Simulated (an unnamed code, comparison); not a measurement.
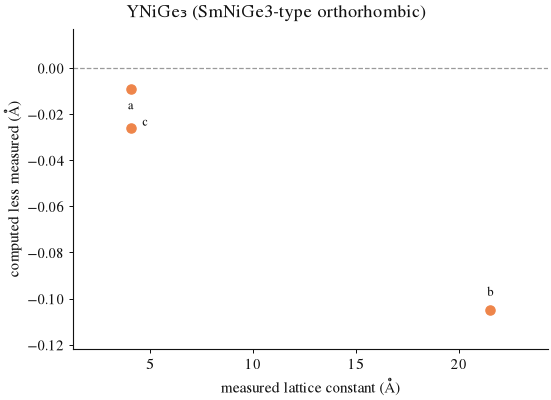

Calculation (unnamed code): density functional and related methods for the ideal system with static nuclei, beside a published experiment.

- method: PBEsol
- wave cutoff: 420 eV
- k mesh: 10x10x10

Figure. Comparison of calculated and measured values of the lattice constant for YNiGe₃ (SmNiGe3-type orthorhombic), space group Cmmm (No. 65). The deviations are plotted against the measured values.

The measurement: powder XRD, Rietveld; powder.

The mean deviation, computed less measured, is −0.05 Å and the mean absolute deviation 0.05 Å; every computed value is too low. The largest miss is that of b: 21.42 computed against 21.53 Å measured. The values, computed (measured): a 4.05 (4.06); b 21.42 (21.53); c 4.04 (4.06).

Notes kept with the whole set of runs made for this paper; some concern runs or levels that aren't shown here:
- Plain PBE (with or without D3, U or spin-orbit coupling) is not among the levels shown.
- r2SCAN is not among the levels shown.

Timing: 4 of the runs behind this (unnamed code; inputs of 10 atoms) needed 6.9 s to 11 min of wall time each, on 4 threads of Arm Neoverse V2 or Intel Xeon at 2.5 GHz (Skylake/Cascade Lake). The hosts were shared with other jobs. The unnamed code was a development build.
